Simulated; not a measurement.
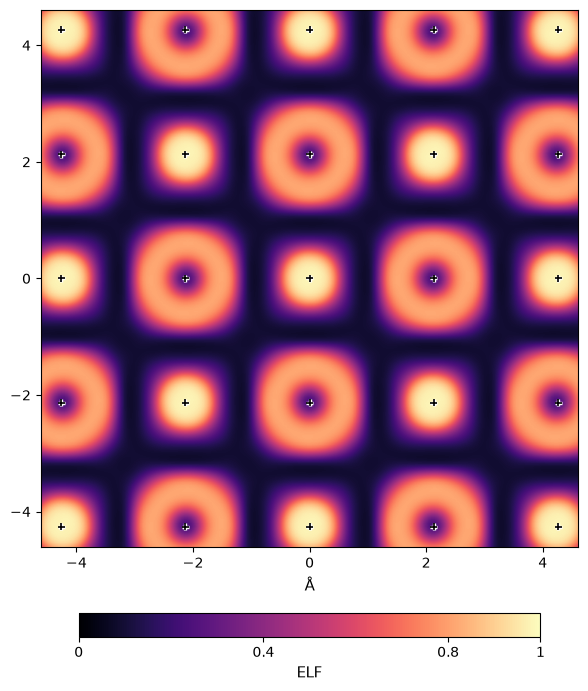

The electron localisation function on a plane through atoms (crosses mark nuclei in the plane).

All numbers below come from Kohn-Sham DFT of a periodic cell, PBE, built-in PAW.

Candidates:
A. CoO, a = 4.26 Å, b = 4.26 Å, c = 4.26 Å, α = 90.00°, β = 90.00°, γ = 90.00°. Space group Fm-3m; spin-polarised.
B. InAgSe₂, a = 6.05 Å, b = 6.05 Å, c = 11.59 Å, α = 90.00°, β = 90.00°, γ = 90.00°. Space group I-42d; computed pressure about 5 GPa in this cell.
C. TePb, a = 6.46 Å, b = 6.46 Å, c = 6.46 Å, α = 90.00°, β = 90.00°, γ = 90.00°. Space group Fm-3m; computed pressure about 2 GPa in this cell.

### Which candidate gave the map?

Candidate A: CoO on the (100) plane of the conventional cell, which holds Co and O. Co–O (2.13 Å): the ELF peaks at about 0.80 in the valence shell of O, 0.6 Å from its nucleus, and is about 0.15 at the midpoint (no shared electron pair shows on this line).

Time and hardware: 3 timed runs behind this (PBE single point; inputs of 2 to 8 atoms) took 2.4 to 28 s of wall time each, on 2 to 4 threads of Arm Neoverse N1 or Intel Xeon Platinum 8488C (Sapphire Rapids). The hosts were shared, so the times are rough. The program was a development build.
